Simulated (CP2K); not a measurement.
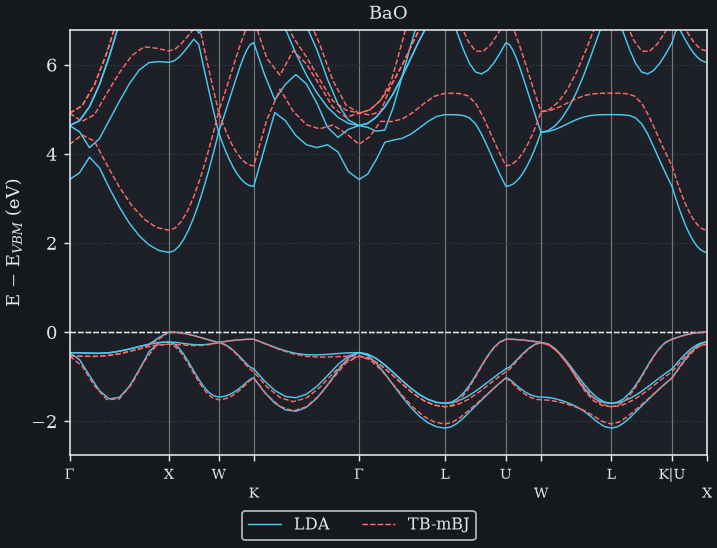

Band structures of rocksalt BaO, space group Fm-3m, 2 atoms in the primitive cell (cubic a = 5.500 Å), by two methods on the same cell. Each is counted from its own valence-band top.

### How do the methods compare?

LDA gives a gap of 1.79 eV along the path and TB-mBJ gives a gap of 2.28 eV along the path.

Settings. LDA: GTH_POTENTIALS Ba GTH-PADE-q10, O GTH-PADE-q6; TZVP-MOLOPT-PBE-GTH basis, no spin polarisation, no spin-orbit coupling, 8×8×8 k mesh, Fermi-Dirac smearing of 0.026 eV (CP2K 2026.2). TB-mBJ: POTENTIAL_UZH Ba GTH-PBE-q10, O GTH-PBE-q6; TZVP-MOLOPT-PBE-GTH basis, no spin polarisation, no spin-orbit coupling, 8×8×8 k mesh, Fermi-Dirac smearing of 0.026 eV (CP2K 2026.2).

The basis of atomic orbitals isn't converged, which shifts gaps and empty levels. Spin-orbit coupling is left out, which matters for Ba. TB-mBJ: this is a model potential without an energy functional, so only levels have meaning. TB-mBJ: the potentials were made for another functional. LDA, GGA and most meta-GGA functionals understate gaps.

Wall-clock times with 2 atoms in the input: LDA band structure, 79 s; TB-mBJ band structure, 7.5 min. They ran on 2 threads of Arm Neoverse V1. Launch command: `OMP_NUM_THREADS=2 cp2k.psmp -i bao_bands.inp -o bao_bands.out`. Each time covers all that its run computed. The hosts were shared, so the times are rough.
